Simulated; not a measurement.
**SnO₂: density, localisation and related maps**

Input file:

```
crystal:
  lattice:
    - [4.73514617, 0.0, 0.0]
    - [0.0, 5.75091223, 0.0]
    - [0.0, 0.0, 5.24711425]
  atoms:
    - { symbol: Sn, position: [0.5, 0.66544775, 0.75] }
    - { symbol: Sn, position: [0.0, 0.83455225, 0.25] }
    - { symbol: Sn, position: [0.5, 0.33455225, 0.25] }
    - { symbol: Sn, position: [0.0, 0.16544775, 0.75] }
    - { symbol: O, position: [0.73030504, 0.60712347, 0.07860358] }
    - { symbol: O, position: [0.23030504, 0.89287653, 0.92139642] }
    - { symbol: O, position: [0.76969496, 0.89287653, 0.57860358] }
    - { symbol: O, position: [0.26969496, 0.60712347, 0.42139642] }
    - { symbol: O, position: [0.73030504, 0.39287653, 0.57860358] }
    - { symbol: O, position: [0.23030504, 0.10712347, 0.42139642] }
    - { symbol: O, position: [0.76969496, 0.10712347, 0.07860358] }
    - { symbol: O, position: [0.26969496, 0.39287653, 0.92139642] }
kpoints:
  mp_grid: { grid: [6, 4, 4] }
hamiltonian:
  xc: pbe
scf:
  occupations: { method: fermi_dirac, width: 0.02 }
relax:
  f_tol: 0.005
  cell: {}
output:
  write_density: true
  write_potential: true
  elf: true
  volumetric_format: npy
```

Below, planes, directions and counts refer to the conventional cell (a = 4.79 Å, b = 5.82 Å, c = 5.31 Å, α = 90.00°, β = 90.00°, γ = 90.00°).

The fields are those of the run's last geometry, not of the input's.

Space group Pbcn; a cell that goes back to a database of computed crystals (as listed there, or changed since), not necessarily the ambient phase; started from the database structure prototype, which need not be the ambient phase.

Method: DFT, PBE, plane waves, PAW.

The density is the valence pseudo-density of a PAW calculation; it isn't the true density close to the nuclei.

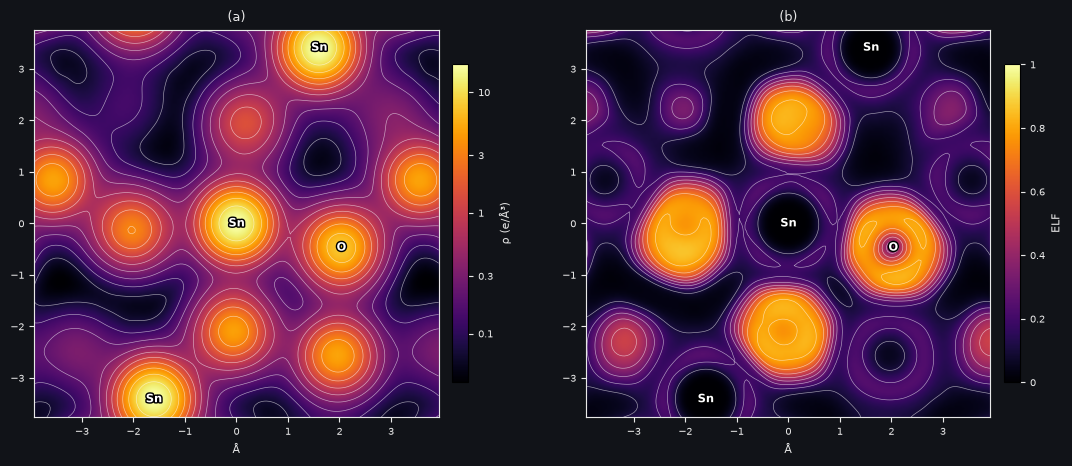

Figure 1. (a) valence electron density; (b) electron localisation function on the (111) plane of the conventional cell.

> What do the fields say about this system?

Atoms in the plane: Sn and O. Atoms just off the plane (Sn, 0.5 Å away and O, 0.4 Å away) can leave unmarked features too. Sn–O (2.09 Å): ρ at the midpoint is about 0.63 e/Å³; the ELF peaks at about 0.80 in the valence shell of O, 0.6 Å from its nucleus, and is about 0.25 at the midpoint; no shared electron pair shows on this line. Between the atoms the lowest density in this plane is 0.04 e/Å³. The ELF also peaks beside O, away from the bonds: lone-pair regions.

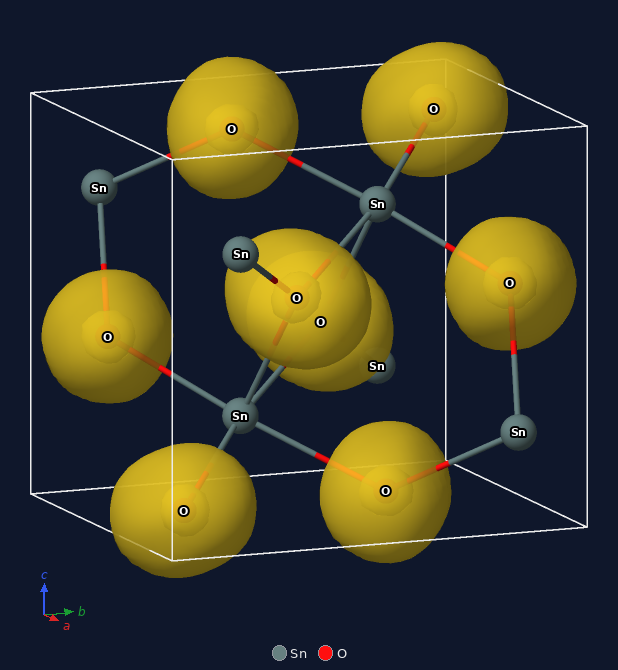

Figure 2. Isosurface of the ELF at 0.65 (yellow), seen slightly off an axis. Core shells and regions of very low density are left out. Sticks mark near contacts.

> Identify the bonds, lone pairs and shells in this picture.

The surface consists of eight regions wrapped around O (the valence shell of each), counted in one cell of 12 atoms. Regions shared between cells count once.


Sn–O (2.06 Å): the ELF peaks at about 0.80 in the valence shell of O, 0.6 Å from its nucleus, and is about 0.25 at the midpoint: no shared electron pair shows on this line. Sn–O (2.14 Å): the ELF peaks at about 0.85 in the valence shell of O, 0.6 Å from its nucleus, and is about 0.25 at the midpoint: no localised pair shows between them.

> Metal or insulator at this level of theory?

It is gapped, with a Kohn–Sham gap of 1.00 eV on the k-point mesh (the band edges may lie off the mesh, which would make the gap smaller).

Time and hardware: the PBE relaxation behind this (12 atoms in its input) took 27 s of wall time on one NVIDIA H100 GPU, with 2 threads of AMD EPYC 7R13 (Zen 3). The host was shared with other jobs. The program was a development build.
